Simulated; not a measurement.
Start from this file.

```cif
data_structure
_symmetry_space_group_name_H-M 'P 1'
_symmetry_Int_Tables_number 1
_cell_length_a 6.2267
_cell_length_b 6.2267
_cell_length_c 6.2267
_cell_angle_alpha 90.000
_cell_angle_beta 90.000
_cell_angle_gamma 90.000
_cell_volume 241.42
loop_
_atom_site_label
_atom_site_type_symbol
_atom_site_fract_x
_atom_site_fract_y
_atom_site_fract_z
_atom_site_occupancy
Sb1 Sb 0.00000 0.00000 0.00000 1
Sm1 Sm 0.50000 0.00000 0.00000 1
Sb2 Sb 0.00000 0.50000 0.50000 1
Sm2 Sm 0.50000 0.50000 0.50000 1
Sb3 Sb 0.50000 0.00000 0.50000 1
Sm3 Sm 0.00000 0.00000 0.50000 1
Sb4 Sb 0.50000 0.50000 0.00000 1
Sm4 Sm 0.00000 0.50000 0.00000 1
```

> Say what kind of structure these coordinates give.

Its composition is SmSb. The structure has Fm-3m (No. 225) symmetry and a face-centred cubic lattice. The prototype is rock salt (NaCl type). Atoms per cell: 8 (4 Sm, 4 Sb). Around each Sb lie six Sm in an octahedral arrangement at 3.11 Å. The coordination shell of Sm holds six Sb in an octahedral arrangement at 3.11 Å. The bonds build a three-dimensional framework.

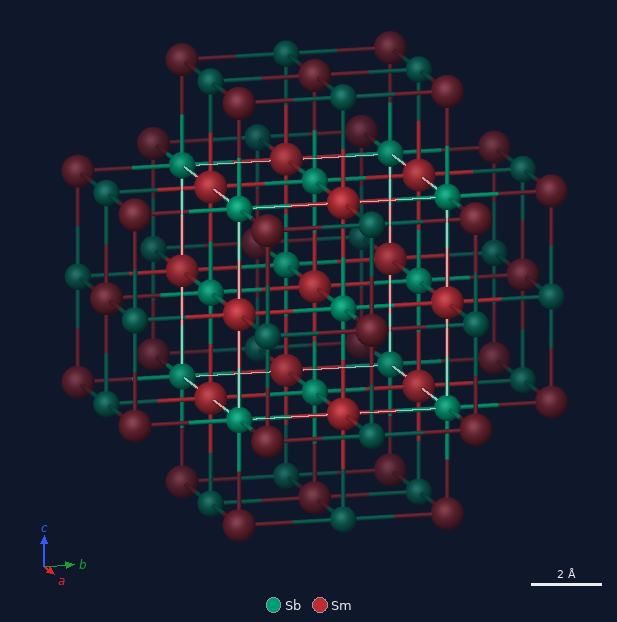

Figure: ball-and-stick view slightly off an axis. One conventional unit cell is framed, with atoms on its boundary repeated. The bonded neighbours beyond the faces are included, in fainter colours.

Note that this is a structure as deposited in the Crystallography Open Database, scaled to 99.4 % of the listed volume, and that it hasn't been relaxed. It went into a calculation with the program.

At this level of theory the cell isn't at rest (compressed, at 6 GPa), so its distances can differ from those at equilibrium, the more so the softer the solid.

Cost: the run behind this (4 atoms in its input) took 7.4 min (wall time) on one thread (processor not recorded). The program was a development build.
